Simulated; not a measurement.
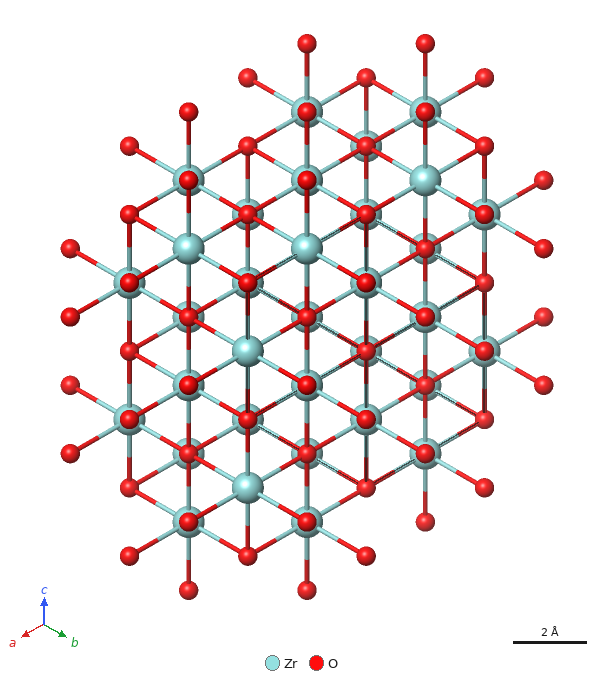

View along [111], drawn as a ball-and-stick model. Solid lines give the conventional unit cell, repeated here 2×1×2 times. A few atoms beyond the faces are included.

Edges and angles: a = 4.60 Å, b = 4.60 Å, c = 4.60 Å, α = 90.00°, β = 90.00°, γ = 90.00°.

Counted as bonded: O–Zr up to 2.90 Å (cut-off distances).

The composition is ZrO.

Question: Give the crystal system and centring.

Answer: Face-centred cubic.

Question: What are the neighbours of O?

Answer: Six Zr in an octahedral arrangement at about 2.3 Å.

Question: What lies around Zr?

Answer: Each Zr has six O in an octahedral arrangement at about 2.3 Å. Some metal-metal contacts may not be counted.

Question: What is the topology of the bonding, in broad terms?

Answer: The bonds build a three-dimensional framework.

Origin of the cell: a structure based on an entry of the Crystallography Open Database. A relaxation with DFT PBE, scalar-relativistic, plane waves, PAW gave the geometry drawn.

Cost: a run of the PBE cell relaxation behind this (2 atoms in its input) took 8.3 s on 2 threads of Arm Neoverse V2, with a peak memory of 0.35 GiB. The command was `dft run input.yaml --threads 2 --pin off --max-ram 5120MiB --backend cpu --events-out ev --progress --plain --runs-dir out`. The host was shared, and the program was a development build.
